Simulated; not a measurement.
System: TaN, space group P-6m2 (No. 187).

Structure:
```yaml
crystal:
  lattice:
    - [2.93800, 0.00000, 0.00000]
    - [-1.46900, 2.54438, 0.00000]
    - [0.00000, 0.00000, 2.88300]
  atoms:
    - { symbol: Ta, position: [0.33333, 0.66667, 0.50000] }
    - { symbol: N, position: [0.00000, 0.00000, 0.00000] }
```

Computed with an electronic-structure code: homogeneous strain of a crystal along one Voigt pattern with engineering shear, fractional coordinates fixed, by plane-wave density functional theory with PAW datasets, free energies less that of the undisturbed cell, pressure positive in compression; scalar-relativistic. Level: PBEsol, no spin polarisation.

- wave cutoff: 420 eV
- k mesh: 18×18×16
- occupations: Gaussian
- smearing width: 0.15 eV
- k shift: (0, 0, 0) (mesh steps)
- start: as given
- strain pattern: (0, 1, 0, 0, 0, 0) (xx yy zz yz xz xy with engineering shear)

What does the calculation give for the energy change, tensile stress summed over the strain pattern and pressure against strain? The strain takes the values −0.0200, −0.0150, −0.0100, −0.0050, 0.0000, 0.0050, 0.0100, 0.0150, 0.0175, 0.0200.

The energy falls towards negative values, so the start isn't a stationary minimum along this path. The energy change is 2.60 meV/atom at strain −0.0200 and 14.73 meV/atom at 0.0200; the lowest computed point is at strain −0.0050 (−1.07 meV/atom), in a single well. The tensile stress summed over the strain pattern rises from −9.0 GPa at strain −0.0200 to 16.9 GPa at 0.0200, and changes sign near −0.0073. The pressure falls from 2.2 GPa at strain −0.0200 to −11.0 GPa at 0.0200, and changes sign near −0.0141. The slope of stress against strain at the start, which at zero pressure is the clamped-ion constant C22, is 642 GPa.

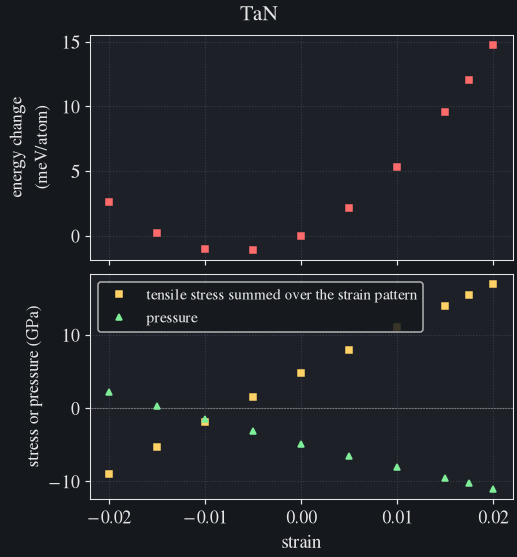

Caveats: reference crystal is not relaxed.

Timing: 10 of the runs behind this (PBEsol single point; inputs of 2 atoms) needed 8.9 to 25 s of wall time each (median 21 s), on one thread of Arm Neoverse V2 or Intel Xeon Platinum 8259CL (Skylake/Cascade Lake). Launch command: `dft run input.yaml --threads 1 --pin off --max-ram 2560MiB --backend cpu --events-out ev --progress --plain --runs-dir out`. The hosts were shared, and the program was a development build.
